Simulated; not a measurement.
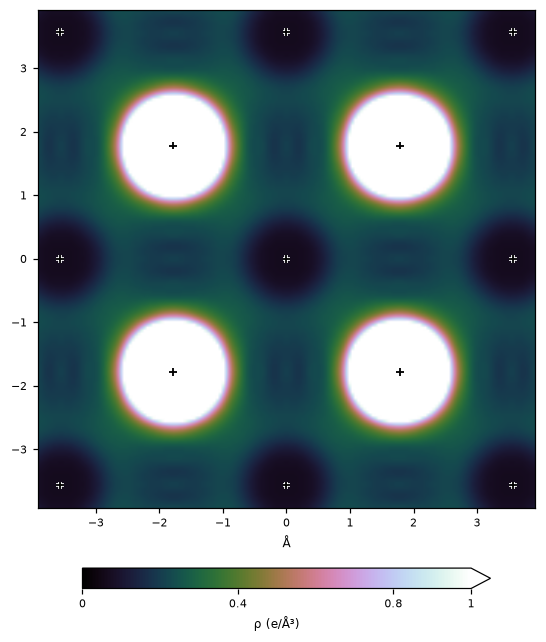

The valence charge density (pseudo) on a plane through atoms (crosses mark nuclei in the plane).

The calculation used an electronic-structure code, DFT PBE, scalar-relativistic, plane waves, PAW.

Candidates:
A. NbAs, a = 3.45 Å, b = 3.45 Å, c = 11.58 Å, α = 90.00°, β = 90.00°, γ = 90.00°. Space group I4₁md; changed on purpose from its base cell (volume × 0.97, shape and atoms relaxed); computed pressure about 5 GPa in this cell.
B. AlNi3, a = 3.57 Å, b = 3.57 Å, c = 3.57 Å, α = 90.00°, β = 90.00°, γ = 90.00°. Space group Pm-3m; a cell that goes back to a database of computed crystals (as listed there, or changed since), not necessarily the ambient phase; spin-polarised.

Question: Which system is this?

Answer: Candidate B: AlNi3 on the (001) plane of the conventional cell, which holds Al and Ni. Al–Ni (2.52 Å): ρ is about 0.29 e/Å³ halfway.

Of two timed runs behind this (inputs of 4 atoms), the shorter took 67 s of wall time and the longer 3.8 min, on 1 to 2 threads of Intel Xeon 6975P-C (Granite Rapids) or Intel Xeon at 2.5 GHz (Skylake/Cascade Lake). The hosts were shared, and the program was a development build.
